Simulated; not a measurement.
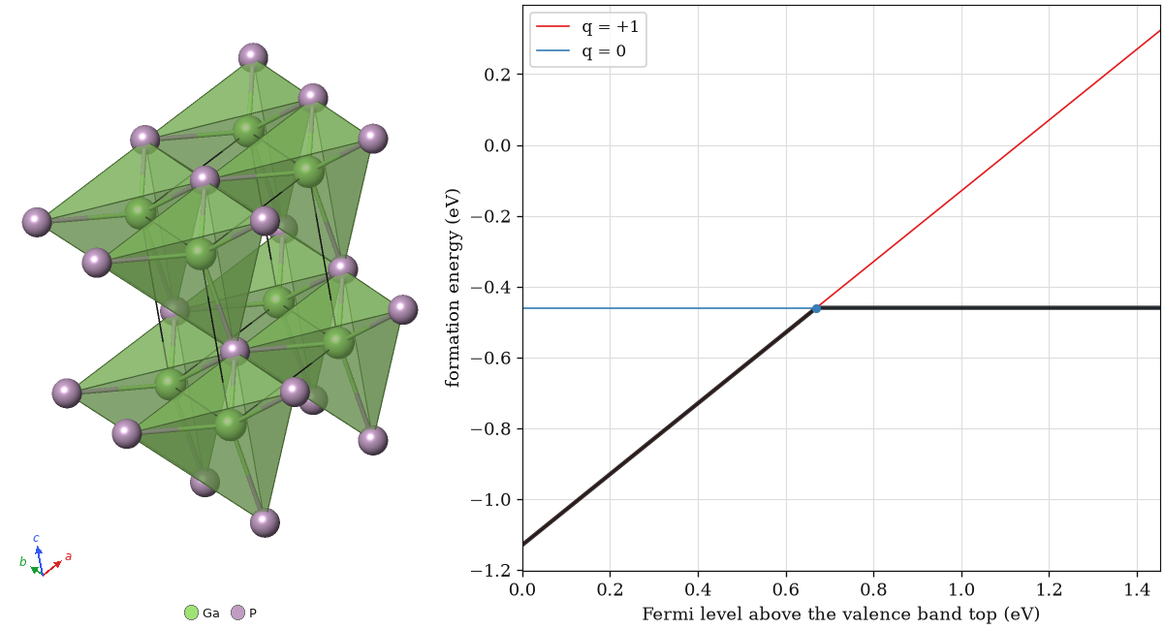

How it was computed, with an electronic-structure code: plane-wave DFT with PAW datasets, no spin-orbit coupling: charge states of a defect in a supercell, each relaxed, energies with the Fermi level at the host's valence band top, point-charge and alignment terms added, levels over that top; states with a carrier in a band of the host get no energy and no level, and a charge is named only where none of them lies lower; host gap over the whole zone. Level: PBEsol.

- host atoms in supercell: 32
- wave cutoff: 420 eV
- k mesh: 2×2×2
- k shift: (0.5, 0.5, 0.5) (mesh steps)
- xc grid: 2
- gaussian smearing: 0.02 eV
- start displacement: 0 Å
- electrons started on: no chosen atoms
- host gap: 1.453 eV

Cell as given: a = 3.846 Å, b = 3.846 Å, c = 3.846 Å, α = 60.00°, β = 60.00°, γ = 60.00°; 2 atoms.

Caption: Formation energy of each charge state against the Fermi level for O on P in GaP. The thick line follows the lowest charge state; the axis spans the host's computed gap. The cell is drawn beside the plot.

The stable charge changes at 0.67 eV (+1/0) above the valence band top. Of the charges run, the lowest is +1 at the valence band top, 0 at mid-gap and 0 at the conduction band bottom, 1.45 eV higher. With the Fermi level at mid-gap the formation energy is −0.5 eV against the elements' standard states.

Caveats: fractional moment from partly filled bands; no random start, atoms held to the supercell's symmetry; potential alignment in doubt; small supercell.

Wall time of the runs with 32 atoms in the input: PBEsol single point, 4.9 s; PBEsol relaxation (2 runs), 22 to 71 s each. They ran on 8 threads of Arm Neoverse V1. Launch command: `dft run input.yaml --threads 8 --pin off --max-ram 16384MiB --backend cpu --events-out ev --progress --plain --runs-dir out`. Each time covers all that its run computed. The machines were shared, and the program was a development build.
